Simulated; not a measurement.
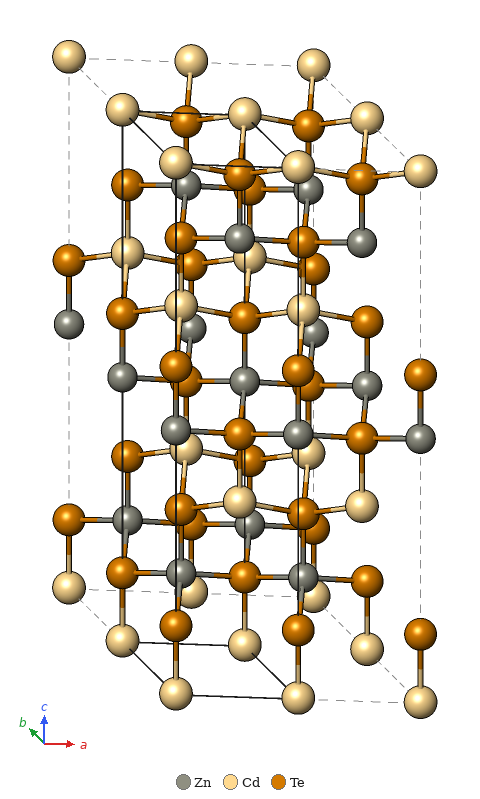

This ball-and-stick model is shown from a general direction. Solid lines give the conventional unit cell, repeated here 2×2×1 times.

Caption:

The structure is one of ZnCdTe2. The symmetry is that of R3m (No. 160), on a rhombohedral (trigonal R) lattice. The cell has 12 atoms, namely 3 Zn, 3 Cd, 6 Te. Zn is coordinated by four Te in a tetrahedral arrangement. Cd is surrounded by four Te in a tetrahedral arrangement. Te takes two kinds of site: 3a with three Zn and one Cd in a tetrahedral arrangement; 3a with three Cd and one Zn in a tetrahedral arrangement. The bonds build a three-dimensional framework.

The structure comes from a structure listed in the Materials Project. The cell was then strained or its atoms displaced on purpose. A calculation with the program used it as input.

At this level of theory the cell isn't at rest (compressed, at 7 GPa), so its distances can differ from those at equilibrium, the more so the softer the solid.

Run time: the PBE single point behind this (4 atoms in its input) took 5.7 s on 4 threads of Arm Neoverse V1, with a peak memory of 0.47 GiB. The host was shared with other jobs. The program was a development build.
